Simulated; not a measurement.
Take the following structure.

Space group I4_1/amd:1 (No. 141). a = 3.738 Å, b = 3.738 Å, c = 9.738 Å, α = 90.00°, β = 90.00°, γ = 90.00°
| atom | site | symmetry | x | y | z |
| --- | --- | --- | --- | --- | --- |
| Ti | 4a | -4m2 | 0.0000 | 0.5000 | 0.2500 |
| O | 8e | 2mm. | 0.0000 | 0.5000 | 0.4552 |

What crystal do these data define?

Answer. Chemical formula TiO₂. The lattice is body-centred tetragonal and the space group I4_1/amd (No. 141). In terms of structure types, this is anatase. Atoms per cell: 12 (4 Ti, 8 O). Each Ti has six O at 1.92 to 2.00 Å. O bonds to three Ti at 1.92 to 2.00 Å. Some metal-metal contacts may not be counted. The bonds build a three-dimensional framework.

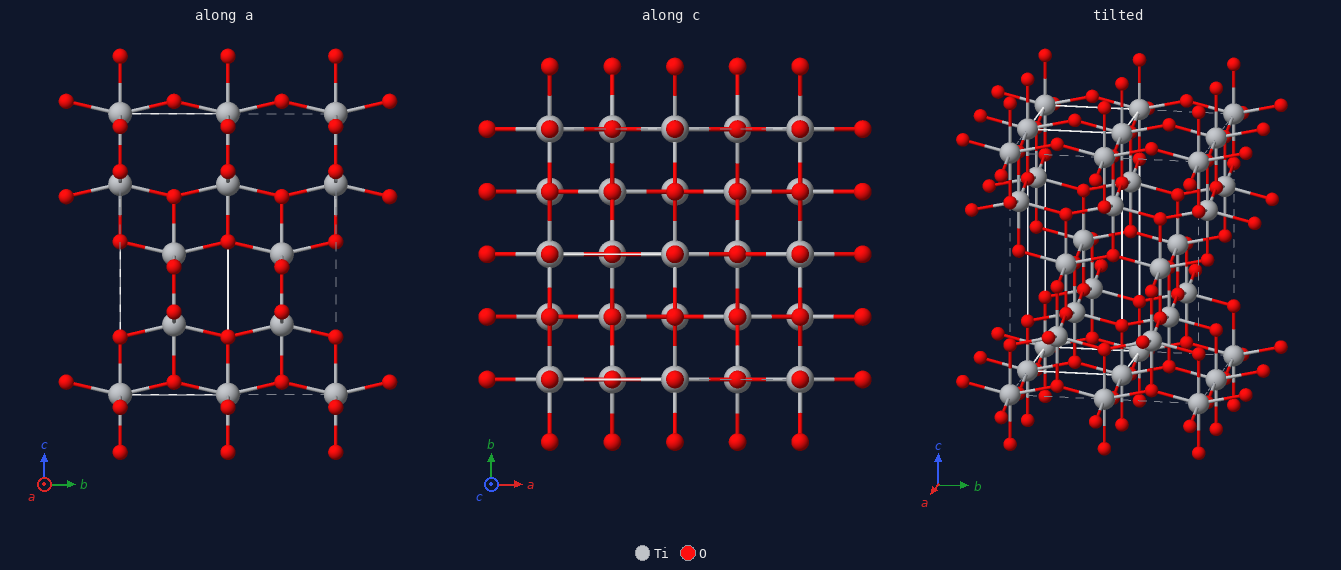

Ball-and-stick representation of a periodic structure, projected along the a axis, along the c axis and slightly off an axis. Shown are 2×2×1 repeats of the conventional unit cell, one of them outlined in solid lines. Some neighbours outside the box are added.

It goes back to a structure listed in the Materials Project. The cell was then strained or its atoms displaced on purpose. A calculation with the program used it as input.

At this level of theory the cell isn't at rest (compressed, at 7 GPa), so its distances can differ from those at equilibrium, the more so the softer the solid.

Cost: the PBE single point behind this (6 atoms in its input) needed 4.3 s on 4 threads of Arm Neoverse V2, with a peak memory of 0.49 GiB. Command: `dft run input.yaml --threads 4 --pin off --max-ram 4608MiB --backend cpu --events-out ev --progress --plain --runs-dir out`. The host was shared, so the time is rough. The program was a development build.
